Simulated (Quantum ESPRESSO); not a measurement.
Run report: HfC, single-point calculation (part 1 of 2)

HfC (Fm-3m, 2 atoms in the cell), computed with Kohn-Sham DFT of a periodic cell, AM05, spin-orbit coupling, PseudoDojo 0.4 FR PBE standard, no spin polarisation (Quantum ESPRESSO 7.5).

The structure derives from an entry of the Crystallography Open Database. The volume is scaled by 0.94.

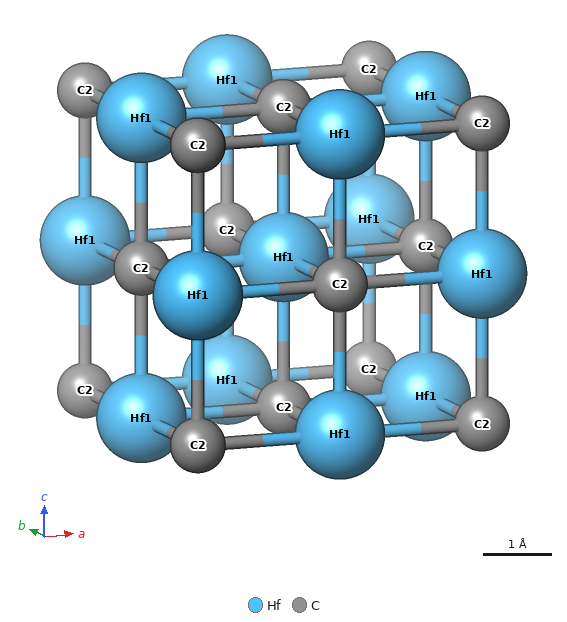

The structure (ball-and-stick view of the cell 4 times as large as that of the calculation, set on its symmetry axes, seen slightly off an axis; atoms are numbered from 1 in the order of the input).

## Input
```
&CONTROL
  calculation = 'scf'
  prefix = 'pwscf'
  outdir = './tmp'
  pseudo_dir = './pseudo'
  tprnfor = .true.
  tstress = .true.
  disk_io = 'nowf'
/
&SYSTEM
  ibrav = 0
  nat = 2
  ntyp = 2
  ecutwfc = 82
  nbnd = 28
  input_dft = 'XC-000I-000I-120L-135L-000I-000I'
  occupations = 'smearing'
  smearing = 'fd'
  degauss = 0.00367493
  noncolin = .true.
  lspinorb = .true.
/
&ELECTRONS
  conv_thr = 4d-10
  electron_maxstep = 120
  mixing_beta = 0.5
/
ATOMIC_SPECIES
Hf   178.4900 Hf.upf
C     12.0110 C.upf
CELL_PARAMETERS angstrom
   0.0000000000    2.2775377028    2.2775377028
   2.2775377028    0.0000000000    2.2775377028
   2.2775377028    2.2775377028    0.0000000000
ATOMIC_POSITIONS crystal
Hf     0.5000000000    0.5000000000    0.5000000000
C      0.0000000000    0.0000000000    0.0000000000
K_POINTS automatic
10 10 10 0 0 0
```

Run on 1 thread of AMD EPYC (Zen 3), 24 GiB of memory available, shared host.

Run as:
```bash
OMP_NUM_THREADS=1 pw.x -in pw.in > pw.out
```

## Output
```
This program is part of the open-source Quantum ESPRESSO suite
     for quantum simulation of materials; please cite
         "P. Giannozzi et al., J. Phys.:Condens. Matter 21 395502 (2009);
         "P. Giannozzi et al., J. Phys.:Condens. Matter 29 465901 (2017);
         "P. Giannozzi et al., J. Chem. Phys. 152 154105 (2020);
          URL
     in publications or presentations arising from this work. More details at

     IMPORTANT: XC functional enforced from input :
     Exchange-correlation= XC-000I-000I-120L-135L-000I-000I
                           (   0   0 120 135   0   0   0)
     Any further DFT definition will be discarded
     Please, verify this is what you really want

     Message from routine setup:
     using ibrav=0 with symmetry is DISCOURAGED, use correct ibrav instead

     G-vector sticks info
     --------------------
     sticks:   dense  smooth     PW     G-vecs:    dense   smooth      PW
     Sum         847     847    253                16049    16049    2733

     Using Slab Decomposition

     bravais-lattice index     =            0
     lattice parameter (alat)  =       6.0867  a.u.
     unit-cell volume          =     159.4496 (a.u.)^3
     number of atoms/cell      =            2
     number of atomic types    =            2
     number of electrons       =        16.00
     number of Kohn-Sham states=           28
     kinetic-energy cutoff     =      82.0000  Ry
     charge density cutoff     =     328.0000  Ry
     scf convergence threshold =      4.0E-10
     mixing beta               =       0.5000
     number of iterations used =            8  plain     mixing
     Exchange-correlation= XC-000I-000I-120L-135L-000I-000I
                           (   0   0 120 135   0   0   0)
     Non magnetic calculation with spin-orbit

     celldm(1)=   6.086666  celldm(2)=   0.000000  celldm(3)=   0.000000
     celldm(4)=   0.000000  celldm(5)=   0.000000  celldm(6)=   0.000000

     crystal axes: (cart. coord. in units of alat)
               a(1) = (   0.000000   0.707107   0.707107 )
               a(2) = (   0.707107   0.000000   0.707107 )
               a(3) = (   0.707107   0.707107   0.000000 )

     reciprocal axes: (cart. coord. in units 2 pi/alat)
               b(1) = ( -0.707107  0.707107  0.707107 )
               b(2) = (  0.707107 -0.707107  0.707107 )
               b(3) = (  0.707107  0.707107 -0.707107 )

     PseudoPot. # 1 for Hf read from file:
     Hf.upf
     Pseudo is Norm-conserving + core correction, Zval = 12.0
     Generated using ONCVPSP code by D. R. Hamann
     Using radial grid of 1716 points, 14 beta functions with:
                l(1) =   0
                l(2) =   0
                l(3) =   1
                l(4) =   1
                l(5) =   1
                l(6) =   1
                l(7) =   2
                l(8) =   2
                l(9) =   2
               l(10) =   2
               l(11) =   3
               l(12) =   3
               l(13) =   3
               l(14) =   3

     PseudoPot. # 2 for C  read from file:
     C.upf
     Pseudo is Norm-conserving + core correction, Zval =  4.0
     Generated using ONCVPSP code by D. R. Hamann
     Using radial grid of 1248 points,  6 beta functions with:
                l(1) =   0
                l(2) =   0
                l(3) =   1
                l(4) =   1
                l(5) =   1
                l(6) =   1

     atomic species   valence    mass     pseudopotential
     Hf               12.00   178.49000     Hf( 1.00)
     C                 4.00    12.01100     C ( 1.00)

     48 Sym. Ops., with inversion, found

   Cartesian axes

     site n.     atom                  positions (alat units)
         1        Hf     tau(   1) = (   0.7071068   0.7071068   0.7071068  )
         2        C      tau(   2) = (   0.0000000   0.0000000   0.0000000  )

     number of k points=    47  Fermi-Dirac smearing, width (Ry)=  0.0037
                       cart. coord. in units 2pi/alat
        k(    1) = (   0.0000000   0.0000000   0.0000000), wk =   0.0010000
        k(    2) = (   0.0707107   0.0707107  -0.0707107), wk =   0.0080000
        k(    3) = (   0.1414214   0.1414214  -0.1414214), wk =   0.0080000
        k(    4) = (   0.2121320   0.2121320  -0.2121320), wk =   0.0080000
        k(    5) = (   0.2828427   0.2828427  -0.2828427), wk =   0.0080000
        k(    6) = (  -0.3535534  -0.3535534   0.3535534), wk =   0.0040000
        k(    7) = (   0.1414214  -0.0000000   0.0000000), wk =   0.0060000
        k(    8) = (   0.2121320   0.0707107  -0.0707107), wk =   0.0240000
        k(    9) = (   0.2828427   0.1414214  -0.1414214), wk =   0.0240000
        k(   10) = (   0.3535534   0.2121320  -0.2121320), wk =   0.0240000
        k(   11) = (  -0.2828427  -0.4242641   0.4242641), wk =   0.0240000
        k(   12) = (  -0.2121320  -0.3535534   0.3535534), wk =   0.0240000
        k(   13) = (  -0.1414214  -0.2828427   0.2828427), wk =   0.0240000
        k(   14) = (  -0.0707107  -0.2121320   0.2121320), wk =   0.0240000
        k(   15) = (   0.0000000  -0.1414214   0.1414214), wk =   0.0120000
        k(   16) = (   0.2828427  -0.0000000   0.0000000), wk =   0.0060000
        k(   17) = (   0.3535534   0.0707107  -0.0707107), wk =   0.0240000
        k(   18) = (   0.4242641   0.1414214  -0.1414214), wk =   0.0240000
        k(   19) = (  -0.2121320  -0.4949747   0.4949747), wk =   0.0240000
        k(   20) = (  -0.1414214  -0.4242641   0.4242641), wk =   0.0240000
        k(   21) = (  -0.0707107  -0.3535534   0.3535534), wk =   0.0240000
        k(   22) = (   0.0000000  -0.2828427   0.2828427), wk =   0.0120000
        k(   23) = (   0.4242641   0.0000000  -0.0000000), wk =   0.0060000
        k(   24) = (   0.4949747   0.0707107  -0.0707107), wk =   0.0240000
        k(   25) = (  -0.1414214  -0.5656854   0.5656854), wk =   0.0240000
        k(   26) = (  -0.0707107  -0.4949747   0.4949747), wk =   0.0240000
        k(   27) = (  -0.0000000  -0.4242641   0.4242641), wk =   0.0120000
        k(   28) = (   0.5656854  -0.0000000   0.0000000), wk =   0.0060000
        k(   29) = (  -0.0707107  -0.6363961   0.6363961), wk =   0.0240000
        k(   30) = (   0.0000000  -0.5656854   0.5656854), wk =   0.0120000
        k(   31) = (  -0.7071068   0.0000000   0.0000000), wk =   0.0030000
        k(   32) = (   0.2828427   0.1414214   0.0000000), wk =   0.0240000
        k(   33) = (   0.3535534   0.2121320  -0.0707107), wk =   0.0480000
        k(   34) = (  -0.2828427  -0.4242641   0.5656854), wk =   0.0480000
        k(   35) = (  -0.2121320  -0.3535534   0.4949747), wk =   0.0240000
        k(   36) = (   0.4242641   0.1414214  -0.0000000), wk =   0.0240000
        k(   37) = (  -0.2121320  -0.4949747   0.6363961), wk =   0.0480000
        k(   38) = (  -0.1414214  -0.4242641   0.5656854), wk =   0.0480000
        k(   39) = (  -0.0707107  -0.3535534   0.4949747), wk =   0.0480000
        k(   40) = (   0.0000000  -0.2828427   0.4242641), wk =   0.0240000
        k(   41) = (  -0.1414214  -0.5656854   0.7071068), wk =   0.0240000
        k(   42) = (  -0.0707107  -0.4949747   0.6363961), wk =   0.0480000
        k(   43) = (  -0.0000000  -0.4242641   0.5656854), wk =   0.0240000
        k(   44) = (  -0.7071068   0.1414214   0.0000000), wk =   0.0120000
        k(   45) = (  -0.1414214  -0.4242641   0.7071068), wk =   0.0240000
        k(   46) = (  -0.0707107  -0.3535534   0.6363961), wk =   0.0240000
        k(   47) = (  -0.7071068   0.2828427   0.0000000), wk =   0.0120000

     Dense  grid:    16049 G-vectors     FFT dimensions: (  36,  36,  36)

     WARNING: libxc functional with ID  120 depends
      on external parameters: check the user_guide of
      QE if you need to modify them or to check their
      default values.

     WARNING: libxc functional with ID  135 depends
      on external parameters: check the user_guide of
      QE if you need to modify them or to check their
      default values.

     Initial potential from superposition of free atoms

     starting charge      15.9981, renormalised to      16.0000
     Starting wfcs are   28 randomized atomic wfcs

     Self-consistent Calculation

     iteration #  1     ecut=    82.00 Ry     beta= 0.50
     Davidson diagonalization with overlap
     ethr =  1.00E-02,  avg # of iterations =  3.2

     total energy              =    -124.65550095 Ry
     estimated scf accuracy    <       0.49853648 Ry

     iteration #  2     ecut=    82.00 Ry     beta= 0.50
     Davidson diagonalization with overlap
     ethr =  3.12E-03,  avg # of iterations =  2.2

     total energy              =    -124.81303922 Ry
     estimated scf accuracy    <       0.18180186 Ry

     iteration #  3     ecut=    82.00 Ry     beta= 0.50
     Davidson diagonalization with overlap
     ethr =  1.14E-03,  avg # of iterations =  1.6

     total energy              =    -124.84159267 Ry
     estimated scf accuracy    <       0.00293226 Ry

     iteration #  4     ecut=    82.00 Ry     beta= 0.50
     Davidson diagonalization with overlap
     ethr =  1.83E-05,  avg # of iterations =  4.9

     total energy              =    -124.84249918 Ry
     estimated scf accuracy    <       0.00342066 Ry

     iteration #  5     ecut=    82.00 Ry     beta= 0.50
     Davidson diagonalization with overlap
     ethr =  1.83E-05,  avg # of iterations =  1.2

     total energy              =    -124.84269888 Ry
     estimated scf accuracy    <       0.00025706 Ry

     iteration #  6     ecut=    82.00 Ry     beta= 0.50
     Davidson diagonalization with overlap
     ethr =  1.61E-06,  avg # of iterations =  3.2

     total energy              =    -124.84272666 Ry
     estimated scf accuracy    <       0.00001657 Ry

     iteration #  7     ecut=    82.00 Ry     beta= 0.50
     Davidson diagonalization with overlap
     ethr =  1.04E-07,  avg # of iterations =  2.1

     total energy              =    -124.84272658 Ry
     estimated scf accuracy    <       0.00000373 Ry

     iteration #  8     ecut=    82.00 Ry     beta= 0.50
     Davidson diagonalization with overlap
     ethr =  2.33E-08,  avg # of iterations =  2.1

     total energy              =    -124.84272719 Ry
     estimated scf accuracy    <       0.00000004 Ry

     iteration #  9     ecut=    82.00 Ry     beta= 0.50
     Davidson diagonalization with overlap
     ethr =  2.33E-10,  avg # of iterations =  3.9

     total energy              =    -124.84272722 Ry
     estimated scf accuracy    <          2.6E-09 Ry

     iteration # 10     ecut=    82.00 Ry     beta= 0.50
     Davidson diagonalization with overlap
     ethr =  1.64E-11,  avg # of iterations =  2.0

     total energy              =    -124.84272722 Ry
     estimated scf accuracy    <          2.2E-09 Ry

     iteration # 11     ecut=    82.00 Ry     beta= 0.50
     Davidson diagonalization with overlap
     ethr =  1.38E-11,  avg # of iterations =  2.0

     End of self-consistent calculation

          k = 0.0000 0.0000 0.0000 (  1989 PWs)   bands (ev):

   -43.9417 -43.9417 -18.1804 -18.1804 -10.4212 -10.4212 -10.4212 -10.4212
     3.7595   3.7595  17.3354  17.3354  17.5476  17.5476  17.5476  17.5476
    17.6616  17.6616  17.6616  17.6616  17.9473  17.9473  20.0057  20.0057
    20.0057  20.0057  23.8666  23.8666

          k = 0.0707 0.0707-0.0707 (  2004 PWs)   bands (ev):

   -43.9362 -43.9362 -18.2007 -18.2007 -10.5034 -10.5034 -10.4311 -10.4311
     4.0403   4.0403  15.9891  15.9891  16.3802  16.3802  16.4018  16.4018
    18.2012  18.2012  18.2019  18.2019  18.6783  18.6783  21.1779  21.1779
    21.1966  21.1966  24.4045  24.4045

          k = 0.1414 0.1414-0.1414 (  1994 PWs)   bands (ev):

   -43.9219 -43.9219 -18.2543 -18.2543 -10.7090 -10.7090 -10.4569 -10.4569
     4.8177   4.8177  14.1510  14.1510  15.0344  15.0344  15.0841  15.0841
    18.9600  18.9600  19.0170  19.0170  19.2955  19.2955  23.3008  23.3008
    23.3451  23.3451  25.5325  25.5325

          k = 0.2121 0.2121-0.2121 (  2006 PWs)   bands (ev):

   -43.9041 -43.9041 -18.3212 -18.3212 -10.9458 -10.9458 -10.4884 -10.4884
     5.9309   5.9309  12.3699  12.3699  13.9892  13.9892  14.0586  14.0586
    19.8604  19.8604  20.1962  20.1962  20.2879  20.2879  25.5523  25.5523
    25.6299  25.6299  26.0912  26.0912

          k = 0.2828 0.2828-0.2828 (  2000 PWs)   bands (ev):

   -43.8897 -43.8897 -18.3759 -18.3759 -11.1253 -11.1253 -10.5135 -10.5135
     7.1660   7.1660  10.8034  10.8034  13.3405  13.3405  13.4221  13.4221
    21.0409  21.0409  21.4478  21.4478  21.5654  21.5654  24.8553  24.8553
    27.5795  27.5795  27.6394  27.6394

          k =-0.3536-0.3536 0.3536 (  2006 PWs)   bands (ev):

   -43.8841 -43.8841 -18.3969 -18.3969 -11.1913 -11.1913 -10.5231 -10.5231
     7.9542   7.9542   9.9193   9.9193  13.1213  13.1213  13.2070  13.2070
    22.0511  22.0511  22.0622  22.0622  22.6702  22.6702  23.1268  23.1268
    28.7003  28.7004  28.7071  28.7071

          k = 0.1414-0.0000 0.0000 (  2017 PWs)   bands (ev):

   -43.9344 -43.9344 -18.2074 -18.2074 -10.5075 -10.5075 -10.4573 -10.4573
     4.1246   4.1246  15.4062  15.4062  16.4374  16.4374  16.6352  16.6352
    17.2604  17.2604  19.1521  19.1521  19.2964  19.2964  20.1771  20.1771
    21.8575  21.8575  24.7768  24.7768

          k = 0.2121 0.0707-0.0707 (  2000 PWs)   bands (ev):

   -43.9230 -43.9230 -18.2495 -18.2495 -10.6632 -10.6632 -10.4854 -10.4854
     4.7063   4.7063  14.0408  14.0408  15.3808  15.3808  15.7701  15.7701
    17.5841  17.5841  19.7072  19.7072  20.0123  20.0123  21.6273  21.6273
    23.2548  23.2548  26.0502  26.0502

          k = 0.2828 0.1414-0.1414 (  2001 PWs)   bands (ev):

   -43.9064 -43.9064 -18.3114 -18.3114 -10.8836 -10.8836 -10.5193 -10.5193
     5.6495   5.6495  12.6565  12.6565  14.2039  14.2039  14.7244  14.7244
    18.3565  18.3565  20.6290  20.6290  20.8361  20.8361  23.7421  23.7421
    25.0139  25.0139  27.1587  27.1587

          k = 0.3536 0.2121-0.2121 (  1992 PWs)   bands (ev):

   -43.8908 -43.8908 -18.3696 -18.3696 -11.0758 -11.0758 -10.5517 -10.5517
     6.7477   6.7477  11.3186  11.3186  13.4918  13.4918  13.8867  13.8867
    19.4276  19.4276  21.7258  21.7258  21.9524  21.9524  25.3203  25.3203
    25.8569  25.8569  27.9770  27.9770

          k =-0.2828-0.4243 0.4243 (  1996 PWs)   bands (ev):
```

Timing: the AM05 single point with spin-orbit coupling behind this (2 atoms in its input) needed 77 s of wall time on one thread of AMD EPYC 7B13 (Zen 3). The machine was shared, so the time is rough.
